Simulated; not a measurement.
The coordinates of a crystal:

```
CELL_PARAMETERS angstrom
2.90324 0.00000 0.00000
-1.45162 2.51428 0.00000
0.00000 0.00000 10.43525
ATOMIC_POSITIONS crystal
Li 0.00000 0.00000 0.00000
Li 0.00000 0.00000 0.50000
Nb 0.33333 0.66667 0.75000
Nb 0.66667 0.33333 0.25000
O 0.33333 0.66667 0.12318
O 0.33333 0.66667 0.37682
O 0.66667 0.33333 0.62318
O 0.66667 0.33333 0.87682
```

**What would you see if this were drawn?**

The formula is LiNbO2. It belongs to space group P6_3/mmc (No. 194) and has a primitive hexagonal lattice. In the cell are 2 Li, 2 Nb, 4 O, which makes 2 formula units. The polyhedra are LiO6 octahedra; they share edges. Li bonds to six O in an octahedral arrangement at 2.11 Å. The Nb atoms are each bonded to six Nb and six O (2.90 Å to Nb, 2.14 Å to O). O is coordinated by three Li and three Nb in an octahedral arrangement (2.11 Å to Li, 2.14 Å to Nb). With all bonds counted the structure is a three-dimensional framework. Leaving out the bonds to Li, what remains is NbO2 layers parallel to (001).

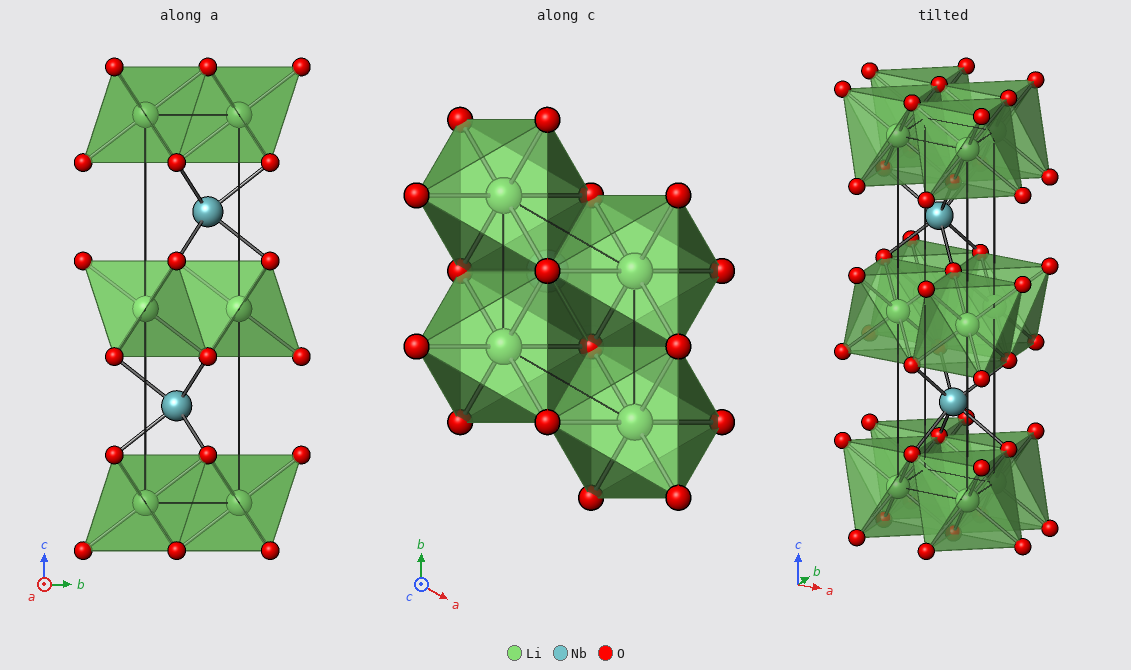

Drawn in the polyhedral manner and seen along the a axis, along the c axis and slightly off an axis. The parallelepiped is the conventional unit cell. A few atoms beyond the faces are included.

The model was built from a structure listed in the Materials Project. Earlier steps of the study may have refined or changed the cell and positions. The program was used for an electronic-structure calculation on it.
